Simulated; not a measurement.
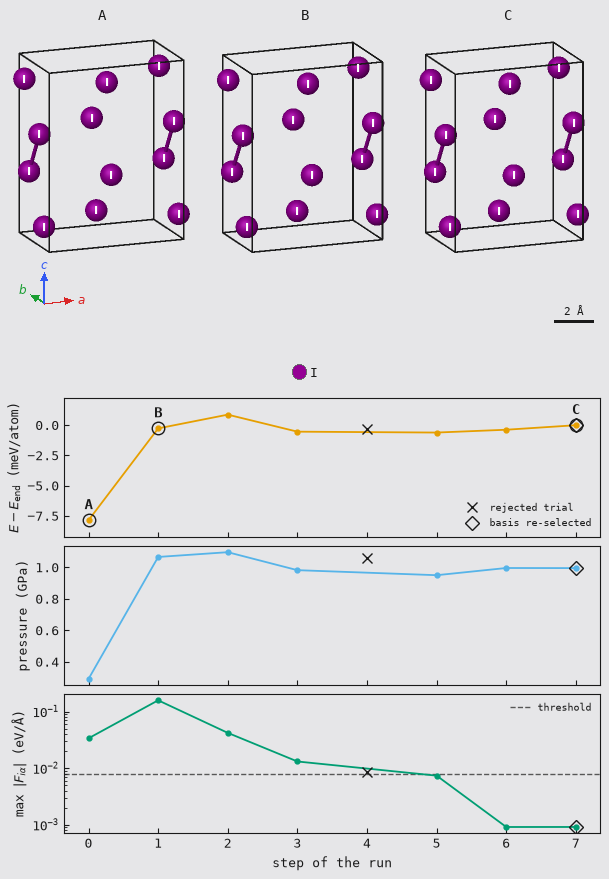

Frames of a relaxation of solid I (set up in Cmce), marked on the history of the run. Style: ball-and-stick. Shown: the conventional cell (2 times the calculation's cell), slightly off an axis. Lengths and directions refer to the drawn axes.

Case: relaxed at 1 GPa.

Theory: DFT PBEsol, scalar-relativistic, plane waves, PAW. (plane-wave cutoff 420 eV; k-point mesh 8 × 8 × 4; occupations gaussian; smearing width 0.02 eV; target pressure 1 GPa; no spin polarisation; cell and atoms relaxed; force threshold 0.008 eV/Å; at most 50 steps)

> Describe the path.

The energy rises by 7.9 meV per atom in 5 accepted moves (7 points after the start). With the target pressure of 1 GPa, the enthalpy E + pV changes by −8.4 meV per atom. Largest force component: 0.034 eV/Å at the start, 0.00091 eV/Å at the end. Pressure: 0.29 GPa at the start and 1.00 GPa at the end. The line search rejected the trial step at point 4 of the run, counted from 0. At 1 point the geometry stayed and the basis and grid were re-selected for the new cell (energy shift of 0.4 meV per atom at most each time). The largest moves relative to the cell, 0.025 Å, are those of I atoms. The volume changes by −6.6 %, with a 7.478 → 7.102 Å (−5.0 %), b 4.373 → 4.323 Å (−1.1 %), c 9.606 → 9.551 Å (−0.6 %). Some distances before and after: I–I 2.802 → 2.813 Å. The space group stays Cmce (No. 64). Energy changes below include the shifts from bases selected anew. From step 0 to 1: I atoms move most (0.05 Å), volume −5.7 %, energy +7.6 meV per atom. From step 1 to 7: I atoms move most (0.03 Å), volume −1.0 %, energy +0.3 meV per atom.

| step | E − E(0), meV/atom | largest force component, eV/Å | pressure, GPa | volume, Å³/atom | note |
| --- | --- | --- | --- | --- | --- |
| 0 | 0.00 | 0.0336 | 0.29 | 39.262 |  |
| 1 | 7.59 | 0.1577 | 1.07 | 37.027 |  |
| 2 | 8.73 | 0.0419 | 1.10 | 36.476 |  |
| 3 | 7.32 | 0.0131 | 0.98 | 36.685 |  |
| 4 | 7.54 | 0.0084 | 1.06 | 36.649 | rejected |
| 5 | 7.25 | 0.0073 | 0.95 | 36.694 |  |
| 6 | 7.48 | 0.0009 | 1.00 | 36.653 |  |
| 7 | 7.85 | 0.0009 | 1.00 | 36.653 | same geometry, new basis |

Limits of the set-up: without a dispersion correction the spacing of layers or molecules that only dispersion holds together is unreliable.

The run behind this (4 atoms in its input) needed 96 s on one thread of Intel Xeon 6975P-C (Granite Rapids), with a peak memory of 0.62 GiB. Launch command: `dft run input.yaml --threads 1 --pin off --max-ram 2560MiB --backend cpu --events-out ev --progress --plain --runs-dir out`. The host was shared, so the time is rough. The program was a development build.
